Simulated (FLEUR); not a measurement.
# DyN: 5 runs along one coordinate

System: DyN (2 atoms in the cell).
Method: Kohn-Sham DFT of a periodic cell, LDA, all-electron, spin-polarised (FLEUR MaX-R8.1 (later development tree)).

The 5 runs differ only in the geometry, by an even scaling of the cell at fixed fractional positions. The structure derives from an entry of the Crystallography Open Database.

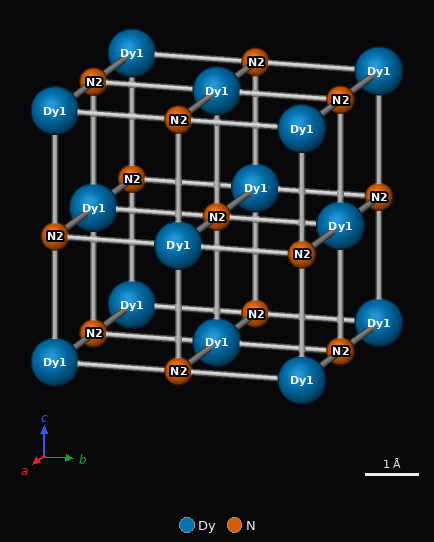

Figure 1. The structure of run 3 (ball-and-stick view of the cell 4 times as large as that of the calculation, set on its symmetry axes, seen slightly off an axis; atoms are numbered from 1 in the order of the input).

### Input of run 3
```
<?xml version="1.0" encoding="UTF-8" standalone="no"?>
<fleurInput fleurInputVersion="0.39">
   <comment>
      DyN                                                                                                 
   </comment>
   <calculationSetup>
      <cutoffs Kmax="4.39" Gmax="13.6" GmaxXC="13.6" numbands="0"/>
      <scfLoop itmax="60" minDistance="0.00001" maxIterBroyd="15" imix="Anderson" alpha="0.05" precondParam="0.0" spinf="2.0" sdNocoIR="T"/>
      <coreElectrons ctail="T" frcor="F" kcrel="0" coretail_lmax="0"/>
      <xcFunctional name="vwn" relativisticCorrections="F"/>
      <magnetism jspins="2"/>
      <soc l_soc="F" theta="0.0" phi="0.0" spav="F"/>
      <expertModes spex="0" secvar="F"/>
      <geometryOptimization l_f="F" forcealpha="1.0" forcemix="BFGS" epsdisp="0.00001" epsforce="0.00001"/>
      <ldaU l_linMix="F" mixParam="0.05" spinf="1.0"/>
   </calculationSetup>
   <cell>
      <bzIntegration valenceElectrons="25.0" mode="hist" fermiSmearingEnergy="0.00183747">
         <kPointListSelection listName="default-1"/>
         <!-- k-points included here -->
         <xi:include xmlns:xi="http://www.w3.org/2001/XInclude" href="kpts.xml"> </xi:include>
      </bzIntegration>
      <!-- symmetry operations included here -->
      <xi:include xmlns:xi="http://www.w3.org/2001/XInclude" href="sym.xml"> </xi:include>
      <bulkLattice scale="1.0000000000">
         <bravaisMatrix>
            <row-1>    0.0000000000000000     4.6345533205815004     4.6345533205815004</row-1>
            <row-2>    4.6345533205815004     0.0000000000000000     4.6345533205815004</row-2>
            <row-3>    4.6345533205815004     4.6345533205815004     0.0000000000000000</row-3>
         </bravaisMatrix>
      </bulkLattice>
   </cell>
   <atomSpecies>
      <species name="Dysprosium5.000" element="Dy" atomicNumber="66">
         <mtSphere radius="2.52" gridPoints="859" logIncrement="0.015"/>
         <atomicCutoffs lmax="10" lnonsphr="10"/>
         <electronConfig flipSpins="F">
            <coreConfig>(1s1/2) (2s1/2) (2p1/2) (2p3/2) (3s1/2) (3p1/2) (3p3/2) (4s1/2) (3d3/2) (3d5/2) (4p1/2) (4p3/2) (4d3/2) (4d5/2)</coreConfig>
            <valenceConfig>(5s1/2) (5p1/2) (5p3/2) (6s1/2) (4f5/2) (4f7/2)</valenceConfig>
            <stateOccupation state="(4f5/2)" spinUp="3.0" spinDown="1.2857142857143"/>
            <stateOccupation state="(4f7/2)" spinUp="4.0" spinDown="1.7142857142857"/>
         </electronConfig>
         <energyParameters s="6" p="5" d="5" f="4"/>
         <lo type="SCLO" l="0" n="5" eDeriv="0"/>
         <lo type="HELO" l="1" n="6" eDeriv="0"/>
         <lo type="HELO" l="1" n="6" eDeriv="1"/>
         <lo type="SCLO" l="2" n="5" eDeriv="2"/>
         <lo type="SCLO" l="3" n="4" eDeriv="2"/>
      </species>
      <species name="Nitrogen (N)" element="N" atomicNumber="7">
         <mtSphere radius="1.64" gridPoints="559" logIncrement="0.019"/>
         <atomicCutoffs lmax="8" lnonsphr="8"/>
         <electronConfig flipSpins="F">
            <coreConfig>(1s1/2)</coreConfig>
            <valenceConfig>(2s1/2) (2p1/2) (2p3/2)</valenceConfig>
            <stateOccupation state="(2p1/2)" spinUp="0.500000" spinDown="0.500000"/>
            <stateOccupation state="(2p3/2)" spinUp="1.000000" spinDown="1.000000"/>
         </electronConfig>
         <energyParameters s="2" p="2" d="3" f="4"/>
         <lo type="SCLO" l="0" n="2" eDeriv="2"/>
         <lo type="SCLO" l="1" n="2" eDeriv="2"/>
         <lo type="SCLO" l="2" n="3" eDeriv="2"/>
      </species>
   </atomSpecies>
   <atomGroups>
      <atomGroup species="Dysprosium5.000">
         <relPos label="                   1">.0000000000 .0000000000 .0000000000</relPos>
         <force calculate="T" relaxXYZ="TTT"/>
      </atomGroup>
      <atomGroup species="Nitrogen (N)">
         <relPos label="                   2">1.000/2.000 1.000/2.000 1.000/2.000</relPos>
         <force calculate="T" relaxXYZ="TTT"/>
      </atomGroup>
   </atomGroups>
   <output dos="F" band="F" slice="F">
      <checks vchk="F" cdinf="F"/>
      <bandDOS minEnergy="-.5*Htr" maxEnergy="0.5*Htr" sigma="0.015" storeEVData="T"/>
      <vacuumDOS vacdos="F" integ="F" star="F" nstars="0" locx1="0.0" locy1="0.0" locx2="0.0" locy2="0.0" nstm="0" tworkf="0.0"/>
      <unfoldingBand unfoldBand="F" supercellX="1" supercellY="1" supercellZ="1"/>
      <plotting iplot="0" polar="F">
         <plot TwoD="T" vec1="  1.0  0.0  0.0" vec2="  0.0  1.0  0.0" vec3="  0.0  0.0  1.0" zero="  0.0  0.0  0.0" file="plot"/>
      </plotting>
      <chargeDensitySlicing numkpt="0" minEigenval="0.0" maxEigenval="0.0" nnne="0" pallst="F"/>
      <specialOutput eonly="F"/>
      <moessbauerParams electricFieldGradient="T" isomerShift="T" coreHyperfine="T" valenceHyperfine="T"/>
      <magneticCircularDichroism mcd="F" energyLo="-10.0" energyUp="0.0"/>
   </output>
  <!-- We include the file relax.xml here to enable relaxations (see documentation) -->
  <xi:include xmlns:xi="http://www.w3.org/2001/XInclude" href="relax.xml"> <xi:fallback/> </xi:include>
</fleurInput>
```

Command:
```bash
inpgen -f crystal.txt -profile fastHighL; fleur_MPI
```

Lattice vectors (Å) and fractional positions of run 3:
```
   0.000000    2.452500    2.452500
   2.452500    0.000000    2.452500
   2.452500    2.452500    0.000000
Dy  0.000000  0.000000  0.000000
N   0.500000  0.500000  0.500000
```

Run 4 has the same physical settings and fractional positions; its lattice vectors (Å) are:
```
   0.000000    2.484773    2.484773
   2.484773    0.000000    2.484773
   2.484773    2.484773    0.000000
```

### Results, with one run withheld

```csv
run,volume per atom (Å³),"free energy per atom, from the lowest run given (meV)"
1,13.866,0.00
2,14.161,14.20
3,14.751,57.65
4,15.341,?
5,15.636,152.29
```

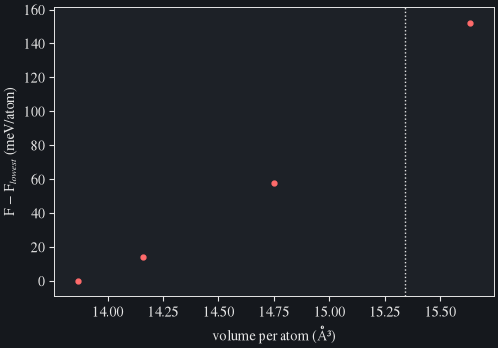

Figure 2. Free energy per atom of the runs given; the dotted line marks run 4.

Fit the runs given and predict run 4.

A quadratic polynomial in V^(−2/3) (the Birch–Murnaghan form), fitted to the 4 runs given, misses them by at most 0.07 meV per atom. With x = V^(−2/3) − 0.16757 Å⁻², it reads F = 43.061 − 10439 x + 5.0355e+05 x² (meV per atom). At run 4 it gives 117.33 meV per atom, and the run itself gives 117.47. The fit has no minimum inside this range.

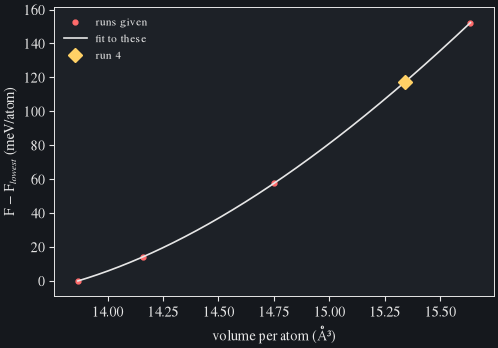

Figure 3. The fit and the withheld run.

### Output (run 4)
```
Welcome to FLEUR        (www.flapw.de)
      MaX-Release 8.1          (www.max-centre.eu)

 ========== k-point set info ==========
 Selected k-point list: default-1
 k-point list type: mesh
 9 x 9 x 9
 Number of k points: 35

 ------------Calculation Setup---------------------------
 Number of MPI-tasks      :            1
 Number of PE/node        :            1
 Number of OMP-threads    :            1
 Most efficient MPI parallelization for:
           1           5           7          35
 Additional eigenvalue parallelization possible
 Number of basis functions:          377
 Approximate size of matrices (H+S) per k-point:         0.002 GB
 --------------------------------------------------------

 Iteration:     1   Distance:      97.16190423 me/bohr^3

 Iteration:     2   Distance:      58.55522157 me/bohr^3

 Iteration:     3   Distance:      27.25837222 me/bohr^3

 Iteration:     4   Distance:      18.98529610 me/bohr^3

 Iteration:     5   Distance:      11.65840034 me/bohr^3

 Iteration:     6   Distance:      12.73183365 me/bohr^3

 Iteration:     7   Distance:       9.95048765 me/bohr^3

 Iteration:     8   Distance:       2.18769175 me/bohr^3

 Iteration:     9   Distance:       5.17072747 me/bohr^3

 Iteration:    10   Distance:       2.42283408 me/bohr^3

 Iteration:    11   Distance:       0.62512250 me/bohr^3

 Iteration:    12   Distance:       0.76669514 me/bohr^3

 Iteration:    13   Distance:       0.74192852 me/bohr^3

 Iteration:    14   Distance:       0.88112498 me/bohr^3

 Iteration:    15   Distance:       0.66825729 me/bohr^3

 Iteration:    16   Distance:       0.59558938 me/bohr^3

 Iteration:    17   Distance:       0.58403371 me/bohr^3

 Iteration:    18   Distance:       0.44550670 me/bohr^3

 Iteration:    19   Distance:       0.42682178 me/bohr^3

 Iteration:    20   Distance:       0.29742036 me/bohr^3

 Iteration:    21   Distance:       0.21836663 me/bohr^3

 Iteration:    22   Distance:       0.35885377 me/bohr^3

 Iteration:    23   Distance:       0.06687784 me/bohr^3

 Iteration:    24   Distance:       0.07460897 me/bohr^3

 Iteration:    25   Distance:       0.06310128 me/bohr^3

 Iteration:    26   Distance:       0.03063700 me/bohr^3

 Iteration:    27   Distance:       0.00545815 me/bohr^3

 Iteration:    28   Distance:       0.01883276 me/bohr^3

 Iteration:    29   Distance:       0.00192624 me/bohr^3

 Iteration:    30   Distance:       0.00192918 me/bohr^3

 Iteration:    31   Distance:       0.00193761 me/bohr^3

 Iteration:    32   Distance:       0.00146943 me/bohr^3

 Iteration:    33   Distance:       0.00118390 me/bohr^3

 Iteration:    34   Distance:       0.00036016 me/bohr^3

 Iteration:    35   Distance:       0.00026154 me/bohr^3

 Iteration:    36   Distance:       0.00010506 me/bohr^3

 Iteration:    37   Distance:       0.00005150 me/bohr^3

 Iteration:    38   Distance:       0.00002890 me/bohr^3

 Iteration:    39   Distance:       0.00003033 me/bohr^3

 Iteration:    40   Distance:       0.00000300 me/bohr^3

 ********************************************************************
 Run finished successfully
 Stop message:
   all done
 ********************************************************************
```

Time and hardware: 5 timed runs behind this (LDA equation of state; inputs of 2 atoms) needed 2.8 to 3.7 min of wall time each (median 2.9 min), on one thread of AMD EPYC 7R43 (Zen 3). The hosts were shared with other jobs, which can slow a run.
